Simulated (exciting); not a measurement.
**A series of single points on TiS**

System: TiS (P-6m2, 2 atoms in the cell).
Method: Kohn-Sham DFT of a periodic cell, PBE, all-electron LAPW+lo, shipped species files, no spin polarisation (exciting sodium).

The 7 runs differ only in the geometry, by an even scaling of the cell at fixed fractional positions. The structure derives from a Materials Project entry.

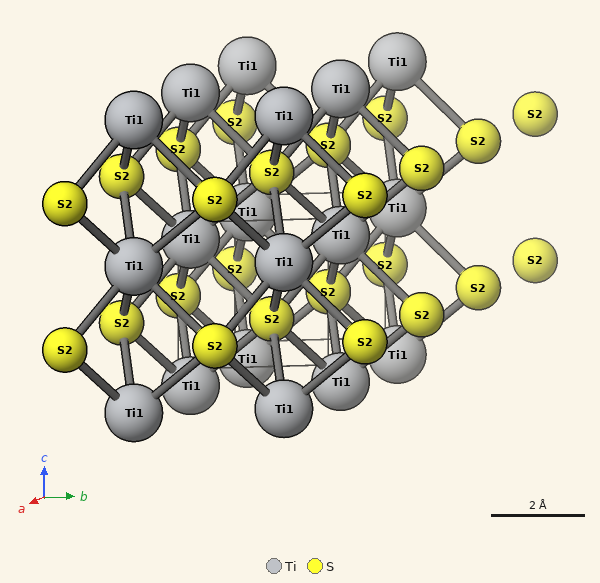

Figure 1. The structure of run 4 (ball-and-stick view of the cell of the calculation, repeated 3 × 2 × 2, seen slightly off an axis; atoms are numbered from 1 in the order of the input).

**Input of run 4**
```
<input>
  <title>TiS</title>
  <structure speciespath="./" tshift="false">
    <crystal scale="1">
      <basevect>6.174057979415 0.000000000000 0.000000000000</basevect>
      <basevect>-3.087028989802 5.346891054646 0.000000000000</basevect>
      <basevect>0.000000000000 0.000000000000 6.079366313811</basevect>
    </crystal>
    <species speciesfile="Ti.xml" rmt="2">
      <atom coord="0.666666666700 0.333333333300 0.000000000000"/>
    </species>
    <species speciesfile="S.xml" rmt="1.9">
      <atom coord="0.000000000000 0.000000000000 0.500000000000"/>
    </species>
  </structure>
  <groundstate do="fromscratch" ngridk="9 9 8" rgkmax="8.5" gmaxvr="14" lmaxapw="10" lmaxmat="10" lmaxvr="8" xctype="GGA_PBE" stype="Fermi Dirac" swidth="0.00183747" nempty="14" ValenceRelativity="iora*" epsengy="1e-05" epspot="1e-05" maxscl="60" tforce="true" outputlevel="normal"/>
</input>
```

Command:
```bash
OMP_NUM_THREADS=1 exciting_smp
```

Run 6 has the same physical settings and fractional positions; its lattice vectors (Å) are:
```
   3.310165    0.000000    0.000000
  -1.655082    2.866687    0.000000
   0.000000    0.000000    3.259397
```

**Results, with one run withheld**

| run | volume per atom (Å³) | free energy per atom, from the lowest run given (meV) |
| --- | --- | --- |
| 1 | 13.978 | 28.36 |
| 2 | 14.275 | 12.45 |
| 3 | 14.572 | 3.28 |
| 4 | 14.870 | 0.00 |
| 5 | 15.167 | 2.15 |
| 6 | 15.465 | ? |
| 7 | 15.762 | 20.33 |

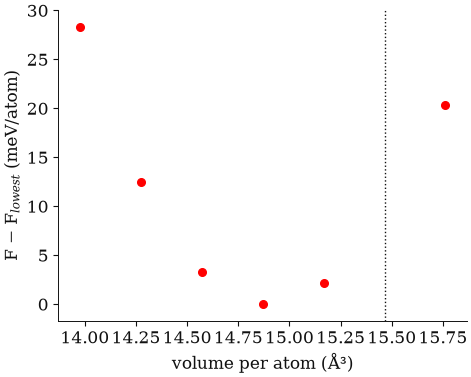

Figure 2. Free energy per atom of the runs given; the dotted line marks run 6.

Estimate the energy of run 6 from the others.

A cubic polynomial in V^(−2/3) (the Birch–Murnaghan form), fitted to the 6 runs given, misses them by at most 0.03 meV per atom. With x = V^(−2/3) − 0.16626 Å⁻², it reads F = 0.63063 + 1181.3 x + 5.5181e+05 x² + 8.6932e+05 x³ (meV per atom). At run 6 it gives 9.10 meV per atom, and the run itself gives 9.07. The fit has its minimum at 14.895 Å³ per atom, where V d²F/dV² gives 143 GPa. Cell shape and fractional positions are held, so this is the stiffness under even scaling; the relaxed bulk modulus wasn't computed.

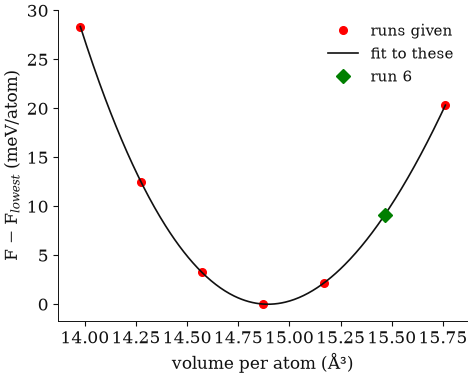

Figure 3. The fit and the withheld run.

**Some lines of the output (run 6)**
```
[...]
 Absolute change in total energy   (target) :  0.826997E-05  ( 0.100000E-04)
 Total energy                               :     -1253.12395556
 Fermi energy                               :         0.36663422
 DOS at Fermi energy (states/Ha/cell)       :         8.47477217
 Absolute change in total energy   (target) :  0.110185E-04  ( 0.100000E-04)
 Total energy                               :     -1253.12395916
 Fermi energy                               :         0.36663420
 DOS at Fermi energy (states/Ha/cell)       :         8.47478049
 Absolute change in total energy   (target) :  0.360144E-05  ( 0.100000E-04)
 Total energy                               :     -1253.12395925
 DOS at Fermi energy (states/Ha/cell)       :         8.47478129
 Absolute change in total energy   (target) :  0.923051E-07  ( 0.100000E-04)
 Total energy                               :     -1253.12395927
 DOS at Fermi energy (states/Ha/cell)       :         8.47478104
```

Wall-clock times with 2 atoms in the input: PBE equation of state (6 runs), 2.8 to 3.3 min each; PBE single point, 3.7 min. They ran on one thread of Arm Neoverse V1. The times give a sense of scale, and aren't a controlled comparison. The hosts were shared with other jobs, which can slow a run.
